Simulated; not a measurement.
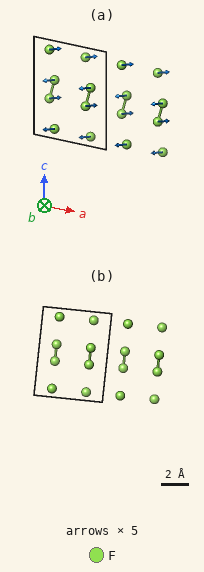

The structure of crystalline F (set up in C2/c) before (top) and after (bottom) a relaxation, at one scale. The blue arrows give the displacements (the part carried along by the change of the cell is left out), 5 times their true length.

The picture is a ball-and-stick view of the conventional cell (2 times the calculation's cell), repeated 2 × 1 × 1 with one cell outlined, seen along the b axis. Lengths and directions refer to the drawn axes.

Phase: solid alpha-F2.

Method: DFT, r2SCAN, plane waves (500 eV) with PAW, scalar-relativistic. Settings: plane-wave cutoff 500 eV; k-point mesh 6 × 6 × 3; occupations fermi dirac; smearing width 0.05 eV; no spin polarisation; cell and atoms relaxed; force threshold 0.01 eV/Å; at most 60 steps.

Question: Summarise the run.

Answer: The energy falls by 66.8 meV per atom in 23 accepted moves (29 points after the start). The largest force component goes from 2.4 to 0.0014 eV/Å. Pressure: −6.73 GPa at the start and 0.00 GPa at the end. The line search rejected the trial steps at points 6, 14, 23, 27 of the run, counted from 0. The SCF was repeated twice at an unchanged geometry on a basis and grid sized afresh for the cell, which shifted the energy by 3.0 meV per atom at most. The largest moves relative to the cell, 0.20 Å, are those of F atoms. The volume changes by −11.2 %, with a 5.500 → 5.117 Å (−7.0 %), b 3.280 → 3.359 Å (+2.4 %), c 7.280 → 6.635 Å (−8.9 %), β 102.2° → 89.9°. Some distances before and after: F–F 1.488 → 1.400 Å. The space group stays C2/c (No. 15).

Run time: the r2SCAN relaxation behind this (4 atoms in its input) needed 3.3 min on one thread of Intel Xeon Platinum 8259CL (Skylake/Cascade Lake). Command: `dft run input.yaml --threads 1 --pin off --max-ram 3584MiB --backend cpu --events-out ev --progress --plain --runs-dir out`. The host was shared, so the time is rough. The program was a development build.
